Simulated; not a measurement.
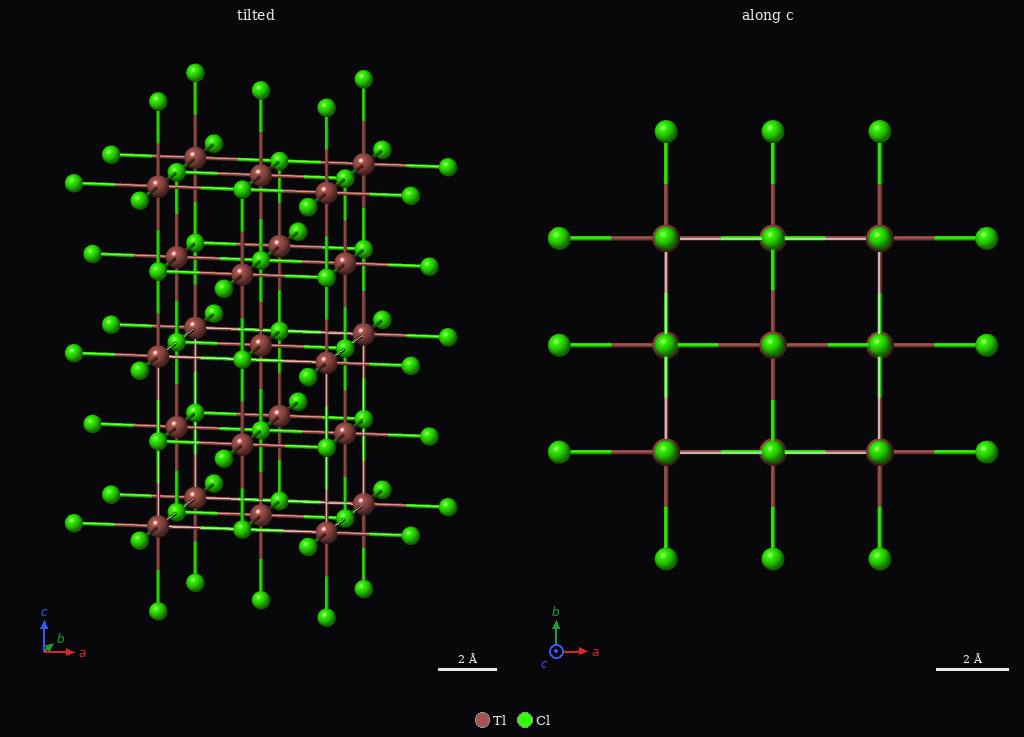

Structure drawing (ball-and-stick), viewed slightly off an axis and along the c axis. Shown are 1×1×2 repeats of the conventional unit cell, one of them outlined in solid lines. Some neighbours outside the box are added. Cell: a = 5.993 Å, b = 5.993 Å, c = 5.993 Å, α = 90.00°, β = 90.00°, γ = 90.00°.

Give a description of the structure.

- The formula is TlCl.
- The structure has Fm-3m (No. 225) symmetry and a face-centred cubic lattice.
- Its structure type: rock salt (NaCl type).
- The cell comprises 4 formula units: 4 Tl, 4 Cl.
- The neighbours of Tl are six Cl in an octahedral arrangement at about 3.0 Å. Cl is linked to six Tl in an octahedral arrangement at about 3.0 Å.
- The bonds build a three-dimensional framework.

It goes back to a structure listed in the Materials Project. The cell was then strained or its atoms displaced on purpose. It was run through an electronic-structure code as a DFT input.

At this level of theory the cell isn't at rest (compressed, at 8 GPa), so its distances can differ from those at equilibrium, the more so the softer the solid.

The r2SCAN single point behind this (2 atoms in its input) took 1.6 s of wall time on 4 threads of AMD EPYC 7B13 (Zen 3), with a peak memory of 0.54 GiB. Command: `dft run input.yaml --threads 4 --pin off --max-ram 4608MiB --backend cpu --events-out ev --progress --plain --runs-dir out`. The host was shared, and the program was a development build.
